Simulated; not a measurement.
## PtS₂: single-point calculation (part 1 of 2)

- system: PtS₂ (slab, 18 atoms in the cell)
- method: DFT PBEsol, scalar-relativistic, plane waves, PAW, no spin polarisation

The structure derives from an entry of the Crystallography Open Database. It belongs to a series of runs on one base structure; here: (0 1 2) slab cut from the bulk. Figures and captions count atoms from 1; the log counts them from 0 in places.

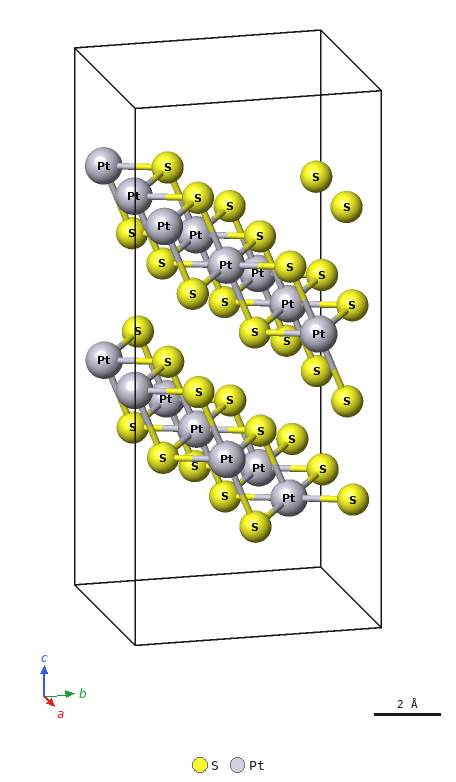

Figure 1. The input geometry (ball-and-stick view of the 2 × 1 repeat of the cell, with the vacuum cut short, seen slightly off an axis). Near neighbours in the crystal (not all of them lie inside the picture): S has 3 Pt at 2.38 Å; Pt has 5 S at 2.38 Å; S has 2 Pt at 2.38 Å; Pt has 6 S at 2.38 Å.

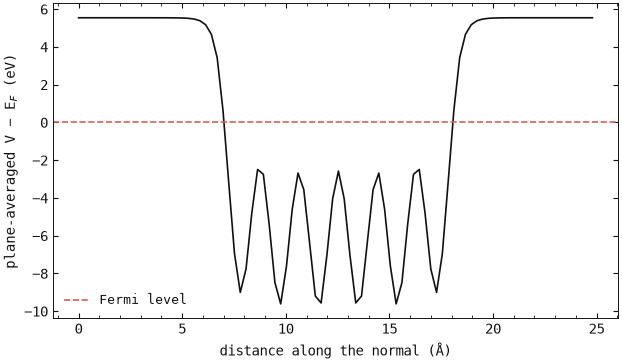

Figure 2. Plane average of the electrostatic potential energy of an electron across the cell, from the Fermi level. The vacuum level lies 5.54 eV above the Fermi level.

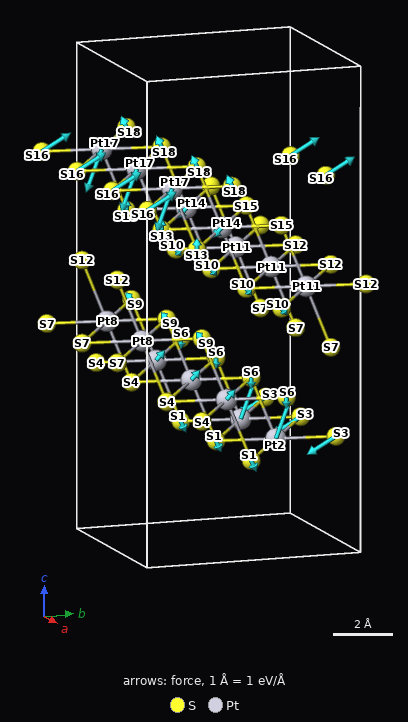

Figure 3. Forces on the atoms as teal arrows (ball-and-stick view of the 2 × 1 repeat of the cell, with the vacuum cut short, seen slightly off an axis; bonded neighbours outside the cell are drawn too; atoms are numbered from 1 in the order of the input); the smallest are left out. The largest act on Pt2, Pt17 (1.61 eV/Å); S3, S16 (1.23 eV/Å). The geometry is not a stationary point of this energy.

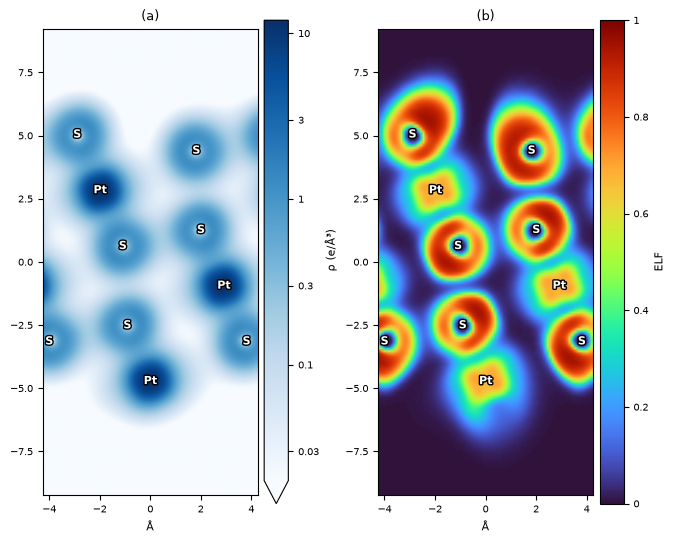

Figure 4. (a) valence pseudo-density; (b) ELF on the (100) plane of the calculation cell, a cut from vacuum to vacuum. Atoms in the plane: Pt and S. Pt–S (2.38 Å): ρ at the midpoint is about 0.67 e/Å³; the ELF is about 0.45 at the midpoint. The density dies away to nearly zero in the vacuum. The strong features right at Pt lie inside the PAW spheres (semicore, d or f shells) and say nothing about bonding. In a PAW calculation such maps are meaningful between the atoms, not at the nuclei.

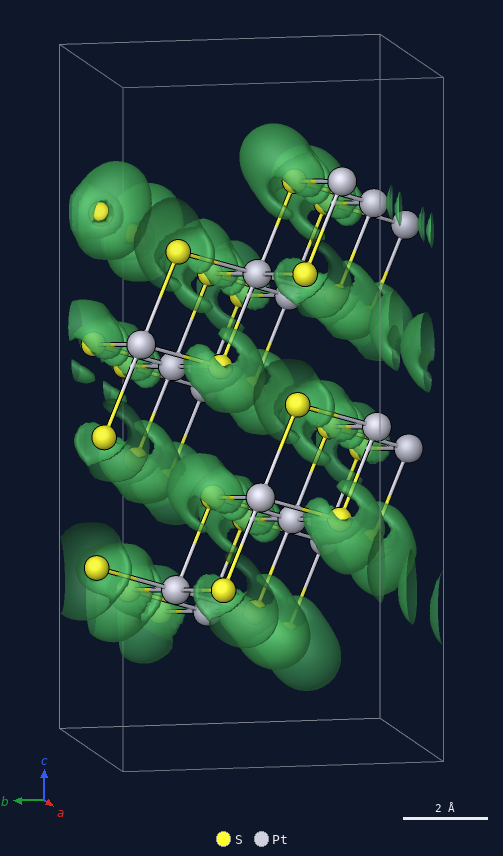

Figure 5. Isosurface of the electron localisation function at 0.8 (green), seen at an oblique angle. Only the valence region is drawn (cores and ρ < 0.01 e/Å³ removed). Sticks mark near contacts. Counts are for one cell; the picture repeats the cell along the surface. Profiles from the grid: Pt–S (2.38 Å): the ELF is about 0.45 at the midpoint.

The input and output of the run follow.

**Input file**
```yaml
crystal:
  lattice:
    - [3.5713266494, 0.0, 0.0]
    - [0.0, 7.8102244575, 0.0]
    - [0.0, 0.0, 25.0777854514]
  atoms:
    - { symbol: S, position: [0.0, 0.4882855681, 0.2990694699] }
    - { symbol: Pt, position: [0.5, 0.6863658262, 0.3117611896] }
    - { symbol: S, position: [0.0, 0.8844460843, 0.3244529093] }
    - { symbol: S, position: [0.5, 0.1746513943, 0.374364994] }
    - { symbol: Pt, position: [0.0, 0.3727316524, 0.3870567137] }
    - { symbol: S, position: [0.5, 0.5708119104, 0.3997484335] }
    - { symbol: S, position: [0.0, 0.8610172204, 0.4496605182] }
    - { symbol: Pt, position: [0.5, 0.0590974785, 0.4623522379] }
    - { symbol: S, position: [0.0, 0.2571777366, 0.4750439576] }
    - { symbol: S, position: [0.5, 0.5473830466, 0.5249560424] }
    - { symbol: Pt, position: [0.0, 0.7454633047, 0.5376477621] }
    - { symbol: S, position: [0.5, 0.9435435628, 0.5503394818] }
    - { symbol: S, position: [0.0, 0.2337488728, 0.6002515665] }
    - { symbol: Pt, position: [0.5, 0.4318291309, 0.6129432863] }
    - { symbol: S, position: [0.0, 0.629909389, 0.625635006] }
    - { symbol: S, position: [0.5, 0.920114699, 0.6755470907] }
    - { symbol: Pt, position: [0.0, 0.1181949571, 0.6882388104] }
    - { symbol: S, position: [0.5, 0.3162752151, 0.7009305301] }
basis:
  ecutwfc: 420
kpoints:
  mp_grid: { grid: [10, 5, 1] }
hamiltonian:
  xc: pbesol
scf:
  occupations: { method: gaussian, width: 0.05 }
output:
  forces: true
  eigenvalues: true
  write_density: true
  write_potential: true
  elf: true
  volumetric_format: npy
efield:
  axis: 3
  dipole_correction: true
  ramp_width: 0.04
```

Run as:
```bash
dft run input.yaml --threads 8 --pin off --max-ram 14336MiB --backend cpu --events-out ev --progress --plain --runs-dir out
```

**The program's output**
```
Engine: dft, x86_64-unknown-linux-gnu
Pseudopotentials: kind: paw
Pseudopotential: S, paw, valence charge 6, recommended cutoff 420 eV (normal), S.paw
Pseudopotential: Pt, paw, valence charge 18, recommended cutoff 420 eV (normal), Pt.paw
Functional definition: PBEsol
  exchange = pbesol_x
  correlation = pbesol_c
Crystal: 18 atoms, lattice volume = 699.491 Å³
Basis set: ecut = 420 eV, 13579 PW (Γ), exchange–correlation on 48×108×360 points (8 copies of the dense FFT grid, shifted against one another)
Bands: 108, of which v1, the nominal top of the filled ones, is band 90 counted from 1 (89 counted from 0)
Symmetry: 2 space group operations
k-points: 18 of 50 (time reversal used)
Non-local potential: S, projectors of the file, l = 0: 2, l = 1: 2, l = 2: 2
Non-local potential: Pt, projectors of the file, l = 0: 3, l = 1: 2, l = 2: 2, l = 3: 1
PAW form: soft (Blöchl's): semilocal exchange-correlation on the pseudo side does not see the compensation charge
PAW frozen core: S, regenerated for the run's functional, and the local potential with it (the file was generated under x = pbe(κ = 0.804, μ = 0.2195149727645171), c = pbe(β = 0.06672455060314922))
PAW frozen core: Pt, regenerated for the run's functional, and the local potential with it (the file was generated under x = pbe(κ = 0.804, μ = 0.2195149727645171), c = pbe(β = 0.06672455060314922))
PAW one-centre angular grid: S, 110 points (default); XC on 64 Gauss nodes
PAW one-centre angular grid: Pt, 590 points (default); XC on 64 Gauss nodes
Initial density: superposition of atomic densities (neutral atoms: chi_scale 0, normalization atom), corrected by the library's trained network
Initial wavefunctions: pseudopotential atomic-orbital guess
Functional: x = pbesol(κ = 0.804, μ = 0.12345679012345678), c = pbesol(β = 0.046)
```

The PBEsol single point behind this (18 atoms in its input) took 19 s on 8 threads of Intel Xeon Platinum 8488C (Sapphire Rapids), with a peak memory of 3.3 GiB. The host was shared, and the program was a development build.
